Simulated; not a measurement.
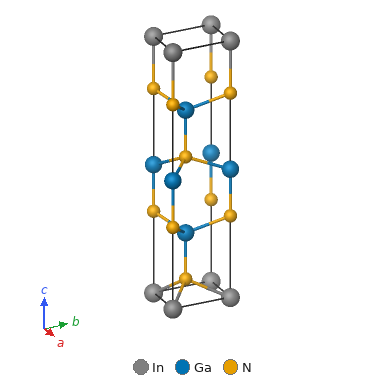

System: InGa₃N₄, space group P3m1 (No. 156). The picture shows the cell.

Structure:
```yaml
crystal:
  lattice:
    - [3.26690, 0.00000, 0.00000]
    - [-1.63345, 2.82922, 0.00000]
    - [0.00000, 0.00000, 10.71875]
  atoms:
    - { symbol: In, position: [0.00000, 0.00000, 0.99818] }
    - { symbol: Ga, position: [0.66667, 0.33333, 0.25949] }
    - { symbol: Ga, position: [0.66667, 0.33333, 0.73771] }
    - { symbol: Ga, position: [0.00000, 0.00000, 0.49846] }
    - { symbol: N, position: [0.66667, 0.33333, 0.08010] }
    - { symbol: N, position: [0.66667, 0.33333, 0.55597] }
    - { symbol: N, position: [0.00000, 0.00000, 0.31678] }
    - { symbol: N, position: [0.00000, 0.00000, 0.79511] }
```

Calculation: biaxial strain in the xy plane and strain along z of a crystal, fractional coordinates fixed, by plane-wave density functional theory with PAW datasets, free energies less that of the undisturbed cell, pressure positive in compression. Level: r2SCAN, no spin polarisation.

```csv
setting,value
wave cutoff,500 eV
k mesh,12×12×4
occupations,Gaussian
smearing width,0.05 eV
k shift,"(0, 0, 0) (mesh steps)"
start,relaxed
```

Predict the map of the energy change and pressure over strain zz and strain xx = yy. The grid: strain zz −0.08, 0, 0.08 ; strain xx = yy −0.08, 0, 0.08.

At the origin the energy is lower than all eight neighbouring grid points, so a minimum lies at or close to the given structure. The energy change is least, 0 meV/atom, at strain zz of 0 and strain xx = yy of 0, and largest, 527 meV/atom, at strain zz of −0.08 and strain xx = yy of −0.08. Near the origin the softest direction lies along strain zz, turned by about 14° so that strain xx = yy takes the opposite sign; the curvature across the valley is 2.5 times that along it. The pressure is least, −25 GPa, at strain zz of 0.08 and strain xx = yy of 0.08, and largest, 77 GPa, at strain zz of −0.08 and strain xx = yy of −0.08.

Energy change (meV/atom); rows strain xx = yy, columns strain zz:
```tsv
	-0.08	0	0.08
-0.08	527	296	306
0	134	0	83
0.08	247	179	306
```

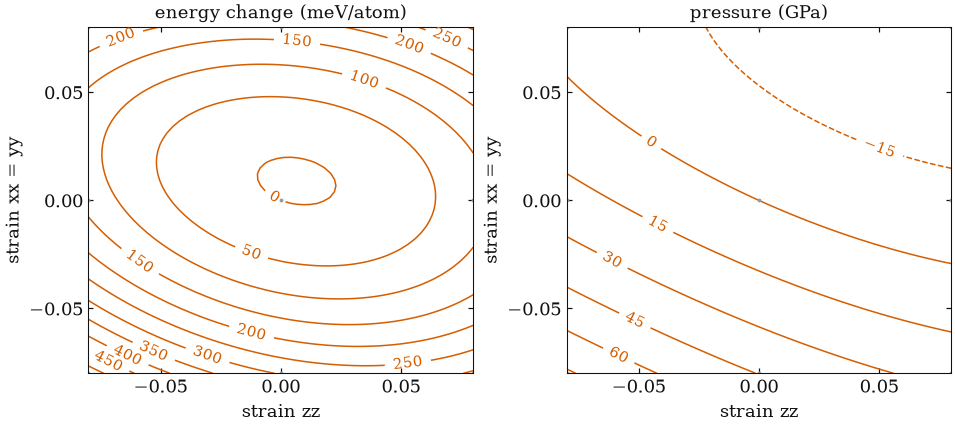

Caveats: gap closes along the scan on a mesh chosen for the insulator.

Run times: 9 of the runs behind this (r2SCAN single point; inputs of 8 atoms) needed 48 to 88 s of wall time each (median 54 s), on 2 threads of Intel Xeon at 2.5 GHz (Skylake/Cascade Lake). Launch command: `dft run input.yaml --threads 2 --pin off --max-ram 5120MiB --backend cpu --events-out ev --progress --plain --runs-dir out`. The hosts were shared with other jobs. The program was a development build.
